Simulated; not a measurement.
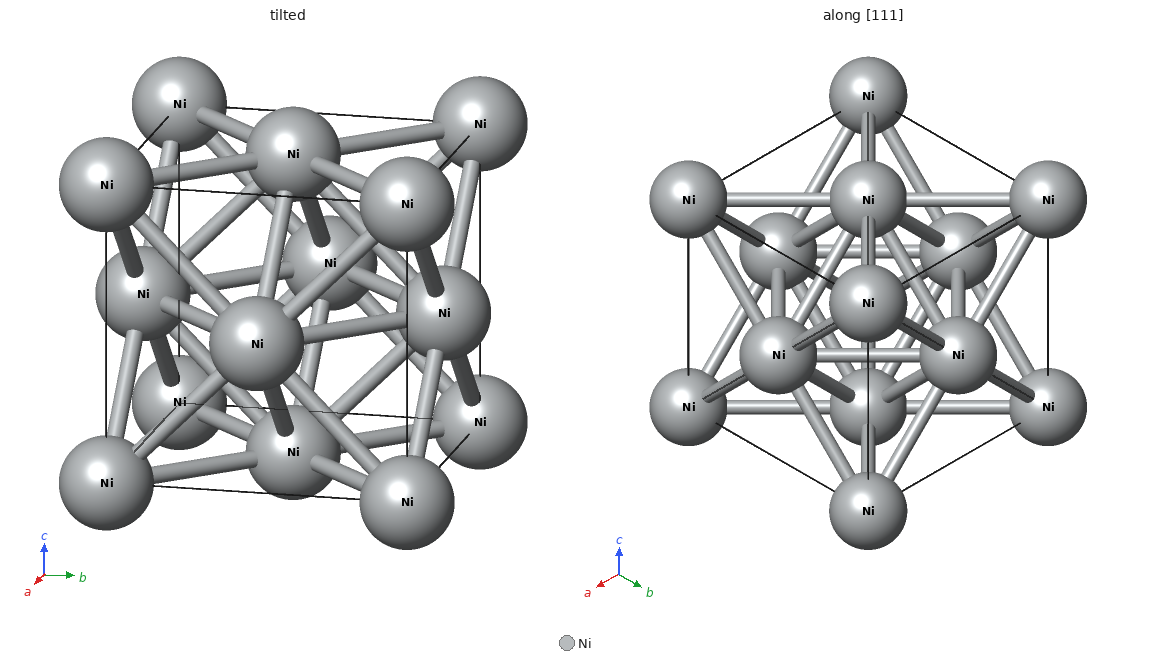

Ball-and-stick representation of a periodic structure, projected slightly off an axis and along [111]. The box is the conventional unit cell; atoms on or close to its faces, edges and corners are drawn wherever they repeat. Cell: a = 3.528 Å, b = 3.528 Å, c = 3.528 Å, α = 90.00°, β = 90.00°, γ = 90.00°.

State composition, symmetry and coordination.

The element is nickel. The lattice is face-centred cubic and the space group Fm-3m (No. 225). The arrangement is known as face-centred cubic (Cu type). The cell holds four atoms. About every Ni there are twelve Ni in a cuboctahedral arrangement at about 2.5 Å. The bonds build a three-dimensional framework.

Source of the structure: a structure listed in the Materials Project. The cell was then strained or its atoms displaced on purpose. It was run through an electronic-structure code as a DFT input.

Time and hardware: the PBE single point behind this took 42 s of wall time on one thread of AMD EPYC 9R45 (Zen 5), with a peak memory of 1.1 GiB. The host was shared, and the program was a development build.
